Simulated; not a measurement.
CdSe: band-structure calculation

System: CdSe (2 atoms in the cell).
Method: DFT, PBE, all-electron LAPW, scalar-relativistic, no spin polarisation.

The structure derives from a Materials Project entry. It belongs to a series of runs on one base structure; here: equal xx and yy strain of +2 %.

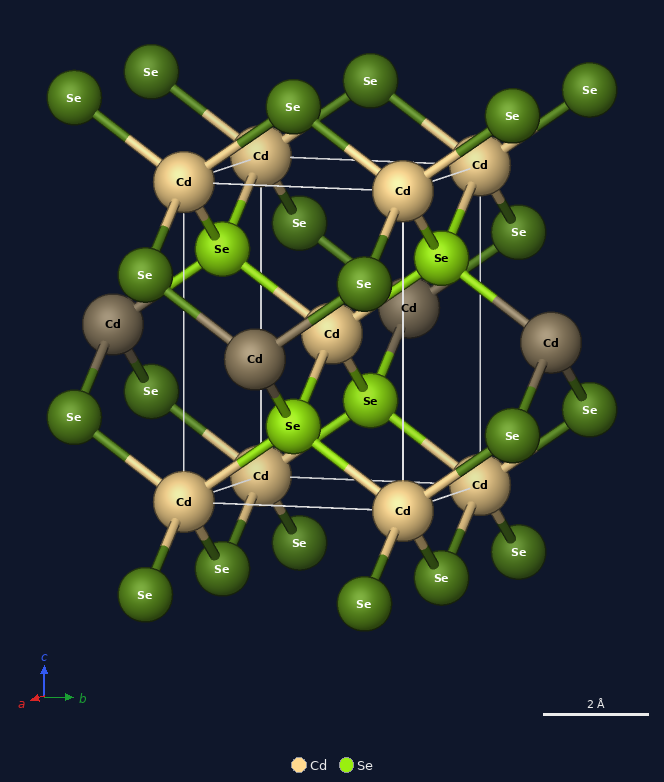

Fig. 1: The structure (ball-and-stick view of the cell 2 times as large as that of the calculation, set on its symmetry axes, seen slightly off an axis; neighbours outside the cell are drawn fainter).

Key numbers:

- outcome: converged
- space group (tolerance 0.01 Å): I-4m2 (119)
- electrons in bands: 44
- free energy: −218362.3689 eV
- Fermi energy: 7.437 eV
- pressure: −0.54 GPa
- electronic character: gap of 0.43 eV
- largest force (length of the vector): under 0.001 eV/Å
- hardware: 1 thread of Intel Xeon (Sapphire Rapids), 64 GiB of memory available, shared host
- wall time: 21 s
- peak memory: 0.4 GiB

The input:
```yaml
crystal:
  lattice:
    - [0.0, 3.1316766226, 3.0702711986]
    - [3.1316766226, 0.0, 3.0702711986]
    - [3.1316766226, 3.1316766226, 0.0]
  atoms:
    - { symbol: Cd, position: [0.0, 0.0, 0.0] }
    - { symbol: Se, position: [0.25, 0.25, 0.25] }
kpoints:
  mp_grid: { grid: [8, 8, 8] }
  band_path:
    path:
      - [0.0, 0.0, 0.0]
      - [0.0, 0.5, 0.5]
      - [0.25, 0.75, 0.5]
      - [0.0, 0.5, 0.0]
      - [0.0, 0.0, 0.0]
      - [0.5, 0.5, 0.0]
      - [0.38005, 0.61995, 0.0]
      - [-0.38005, 0.38005, 0.0]
      - [0.0, 0.0, 0.0]
    npoints: 5
scf:
  occupations: { method: fermi_dirac, width: 0.03 }
hamiltonian:
  xc: pbe
  pseudopotentials: { kind: all_electron, lapw: { basis_error: 0.001 } }
output:
  forces: true
  stress: true
  eigenvalues: true
```

Launch command:
```bash
dft run input.yaml --threads 1 --pin off --max-ram 3072MiB --backend cpu --events-out ev --progress --plain --runs-dir out
```

What the program printed:
```
LAPW: plane waves up to 8.220 Å⁻¹, error target 1.0e-3 eV per atom; small_component_spin mean_spin; Se in spheres of 1.291 Å, 24 of its electrons in bands, Dirac shells []; Cd in spheres of 1.403 Å, 20 of its electrons in bands, Dirac shells [] (how accurate: hamiltonian.pseudopotentials.lapw.basis_error, Limitations)
Engine: dft, x86_64-unknown-linux-gnu
Pseudopotentials: kind: all_electron
Pseudopotential: Cd, LAPW, valence charge 20, lapw/all_electron/scalar/gaussian/Cd, Koelling and Harmon's equation, gaussian nucleus
Pseudopotential: Se, LAPW, valence charge 24, lapw/all_electron/scalar/gaussian/Se, Koelling and Harmon's equation, gaussian nucleus
Functional definition: PBE
  parameter kappa = 0.804
  parameter beta = 0.06672455060314922
  exchange = pbe_x(kappa = kappa, mu = beta*pi^2/3)
  correlation = pbe_c(beta = beta)
Crystal: 2 atoms, lattice volume = 60.223 Å³
Basis set: ecut = 257.45482574283983 eV, 537 PW (Γ), exchange–correlation at level 2
Bands: 27, of which v1, the nominal top of the filled ones, is band 22 counted from 1 (21 counted from 0)
Symmetry: 8 space group operations
Space group: I-4m2 (ITA 119), of the structure as read, at distance tolerance 3.9e-5 Å
k-points: 59 of 512 (time reversal used)
Non-local potential: Cd, projectors of the file, none
Non-local potential: Se, projectors of the file, none
Initial density: superposition of atomic densities (chi_scale 0.1, normalization cell, long waves kept (reshape's long-wave potential 0.00 eV rms))
Initial wavefunctions: plane waves of lowest kinetic energy (no species holds an atomic orbital)
Functional: x = pbe(κ = 0.804, μ = 0.2195149727645171), c = pbe(β = 0.06672455060314922)
iter 1 solved again at ethr=2.40e-3 eV; its pass at ethr=1.00e-1 eV (dr2=1.06e0 eV) is discarded
SCF iter   1: F=—  HF=-218362.758198 eV  |F-HF|=—  |Δ(HF+E_count)|=         —  Δρ=2.80e-2  dr2=1.06e0  ethr=2.40e-3  ⟨swp⟩=2.0  Hψ=10106  notcnv=0
preconditioner: auto → none  [insulator: Δε(μ)=0.989 eV  Ē_g=12.186 eV  σ=0.030 eV  W_gap=1.00  n_scr=14 (ndim 8)  ℏωp=20.3 eV  f_vac=0.238  D(μ)=0.00/eV (n_scr^D=0)  ε∞_Penn≈3.8]
iter 2 solved again at ethr=5.62e-5 eV; its pass at ethr=2.40e-3 eV (dr2=2.47e-2 eV) is discarded
SCF iter   2: F=—  HF=-218362.408540 eV  |F-HF|=—  |Δ(HF+E_count)|=   3.50e-1  Δρ=7.30e-3  dr2=2.48e-2  ethr=5.62e-5  ⟨swp⟩=2.0  Hψ=8436  notcnv=0
SCF iter   3: F=—  HF=-218362.368799 eV  |F-HF|=—  |Δ(HF+E_count)|=   3.97e-2  Δρ=4.22e-3  dr2=1.19e-2  ethr=5.62e-5  ⟨swp⟩=2.7  Hψ=4956  notcnv=0
SCF iter   4: F=—  HF=-218362.368799 eV  |F-HF|=—  |Δ(HF+E_count)|=   7.07e-7  Δρ=1.31e-3  dr2=1.01e-3  ethr=2.70e-5  ⟨swp⟩=2.0  Hψ=4789  notcnv=0
SCF iter   5: F=—  HF=-218362.368936 eV  |F-HF|=—  |Δ(HF+E_count)|=   1.36e-4  Δρ=1.71e-4  dr2=1.17e-5  ethr=2.29e-6  ⟨swp⟩=2.0  Hψ=4618  notcnv=0
SCF iter   6: F=—  HF=-218362.368946 eV  |F-HF|=—  |Δ(HF+E_count)|=   1.07e-5  Δρ=4.35e-5  dr2=1.06e-6  ethr=2.67e-8  ⟨swp⟩=3.0  Hψ=4737  notcnv=0
SCF iter   7: F=-218362.368949 eV  HF=-218362.368949 eV  |F-HF|=1.19e-7  |Δ(HF+E_count)|=   2.53e-6  Δρ=8.76e-6  dr2=3.57e-8  ethr=2.40e-9  ⟨swp⟩=3.0  Hψ=4932  notcnv=0
SCF 1 converged in 7 iterations: F = -218362.368949 eV  dr2 = 3.57e-8
```

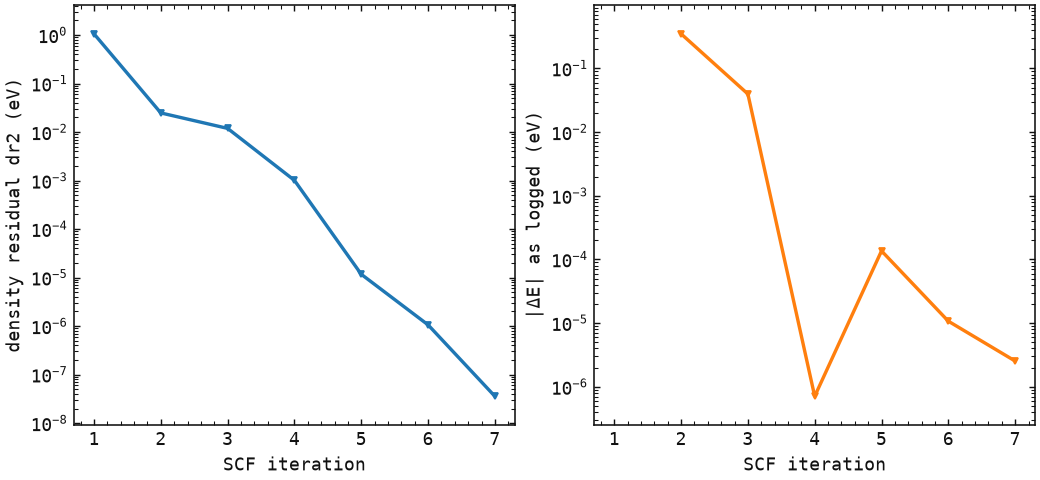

Fig. 2: Convergence of the self-consistent field: density residual dr2 and size of the energy change against the SCF iteration. The residual falls at every step.

```
NSCF: frozen V_eff on 41 k-points
SCF converged after 7 iterations
Free energy (F): -218362.368949 eV
Harris-Foulkes:  -218362.368949 eV  (|F-HF|=1.19e-7)
Internal energy: -218362.368947 eV  (E = F + TS)
E sigma→0 (E₀):  -218362.368948 eV
Entropy (-TS):   -0.000002 eV (-0.001 meV/atom)
Fermi energy:    7.436590 eV
--- Per-component energies (eV) ---
  E_band       = -2129.584229
  E_kinetic    = 227169.049496
  E_xc         = -6605.305731
  E_electrostatic = -438926.112712  (all electrons and nuclei)
  E_smearing   = -0.000002  (= −TS)
  E_closure    = 0.000000  (closes the sum)
  E_atoms      = -218356.868614  (free atoms, spherical and without spin; not in F)
  Σ components = -218362.368949   (vs F -218362.368949, Δ=0.00e0)
  Basis errors (estimates in eV, not in F): energy 4.3e-4 per atom: plane waves 4.0e-4 (2.3e-4 summed), levels above the bands 7.2e-142, relativity 4.3e-8, radial functions 3.4e-5, core shells 3.7e-7; eigenvalues (radial functions only) 1.3e-6; not estimated: angular momenta, meshes, grids; target (lapw.basis_error) 1.0e-3; muffin-tin radii Se 1.291 Å, Cd 1.403 Å
--- Forces (eV/Å), atoms counted from 1 ---
  atom   1  Cd    -0.00000000     0.00000000    -0.00000000
  atom   2  Se     0.00000000    -0.00000000     0.00000000
  max |Σ_I F_I| component: 4.16e-17 eV/Å
--- Stress (GPa, compression-positive) ---
       -0.658059       0.000000      -0.000000
        0.000000      -0.658059       0.000000
       -0.000000       0.000000      -0.313752
  P = ⅓ Tr σ = -0.5433 GPa (-5.433 kbar)
--- Band table (eV; the first three rows and the last of 59) ---
  k-point 0: bands = ["-199.6718", "-139.1390", "-139.1390", "-139.1354", "-94.3410", "-55.4103", "-55.4061", "-55.4061", "-39.3519", "-39.3493", "-39.3490", "-39.3490", "-39.3456", "-5.0538", "-0.5496", "-0.5496", "-0.5422", "-0.2439", "-0.2400", "7.1592", "7.1592", "7.2156", "7.6457", "13.1107", "13.1176", "13.1176", "16.6866"]
  k-point 1: bands = ["-199.6718", "-139.1390", "-139.1390", "-139.1354", "-94.3410", "-55.4103", "-55.4061", "-55.4061", "-39.3519", "-39.3493", "-39.3490", "-39.3490", "-39.3456", "-5.0080", "-0.5355", "-0.5309", "-0.5027", "-0.2441", "-0.2411", "6.0166", "7.0470", "7.0916", "8.6393", "12.8761", "13.2955", "13.3068", "17.3181"]
  k-point 2: bands = ["-199.6718", "-139.1390", "-139.1390", "-139.1354", "-94.3410", "-55.4103", "-55.4062", "-55.4061", "-39.3519", "-39.3493", "-39.3490", "-39.3490", "-39.3456", "-4.8965", "-0.5050", "-0.4993", "-0.3598", "-0.2400", "-0.2397", "4.6872", "6.7977", "6.8574", "9.3448", "13.0178", "13.5651", "13.6345", "17.0915"]
  k-point 58: bands = ["-199.6718", "-139.1390", "-139.1390", "-139.1354", "-94.3410", "-55.4105", "-55.4062", "-55.4062", "-39.3520", "-39.3493", "-39.3489", "-39.3489", "-39.3456", "-4.6316", "-0.3847", "-0.3353", "-0.3353", "-0.1926", "0.0775", "3.4726", "5.5000", "5.5000", "10.4097", "10.7579", "16.0720", "16.9787", "16.9787"]
```

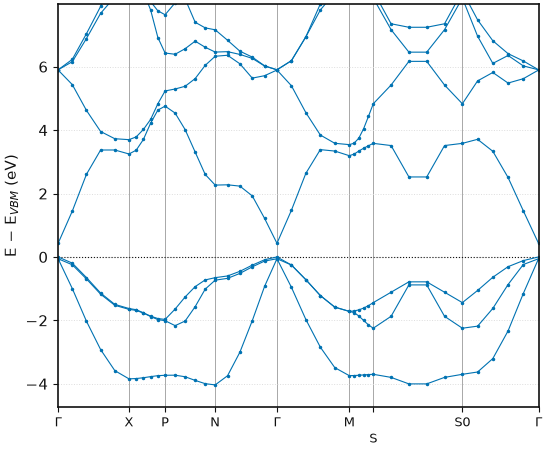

Fig. 3: Band structure along Γ–X–P–N–Γ–M–S–S0–Γ, with energies from the valence-band top. There is a gap of 0.43 eV on this path, direct, at Γ.
